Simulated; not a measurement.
This input was run:

```
crystal:
  lattice:
    - [4.2158422112, 0.0, 0.0]
    - [0.0, 4.5567095289, 0.0]
    - [0.0, 0.0, 31.8697279788]
  atoms:
    - { symbol: Sn, position: [0.75, 0.6173984959, 0.4537671992] }
    - { symbol: S, position: [0.25, 0.0190194283, 0.4659047485] }
    - { symbol: S, position: [0.75, 0.5190194283, 0.5340952515] }
    - { symbol: Sn, position: [0.25, 0.1173984959, 0.5462328008] }
  periodic: [true, true, false]
basis:
  ecutwfc: 420
kpoints:
  mp_grid: { grid: [8, 6, 1] }
  band_path:
    path:
      - [0, 0, 0]
      - [0.5, 0, 0]
      - [0.5, 0.5, 0]
      - [0, 0.5, 0]
      - [0, 0, 0]
      - [0.5, 0.5, 0]
    npoints: 8
hamiltonian:
  xc: pbe
  dispersion: d3bj
scf:
  occupations: { method: gaussian, width: 0.02 }
output:
  forces: true
  stress: true
  eigenvalues: true
relax:
  adjacent_minimum: "off"
  f_tol: 0.01
  max_steps: 40
```

Launched with:
```bash
dft run input.yaml --threads 2 --pin off --max-ram 5120MiB --backend cpu --events-out ev --progress --plain --runs-dir out
```

What does the potential across the slab give for the band edges against vacuum?

From the vacuum level at the right face the ionisation potential is 5.02 eV and the electron affinity 3.26 eV; the left face gives the same. The slab's gap, their difference before rounding, is 1.76 eV. The two vacuum levels agree, so the slab has no net dipole along its normal. The outermost atoms are 2.8 Å apart, which leaves 29.1 Å of vacuum in a cell 31.9 Å high.

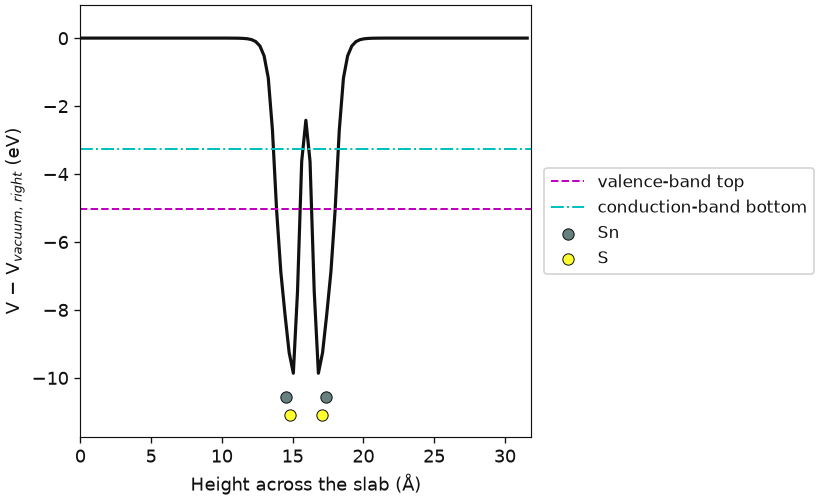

Plane-averaged electrostatic potential energy of an electron across the slab; circles at the bottom mark the heights of the atoms (positions after relaxation).

Cost: the PBE+D3(BJ) relaxation behind this (4 atoms in its input) took 85 s (wall time) on 2 threads of Arm Neoverse V1, with a peak memory of 0.77 GiB. The host was shared, so the time is rough. The program was a development build.
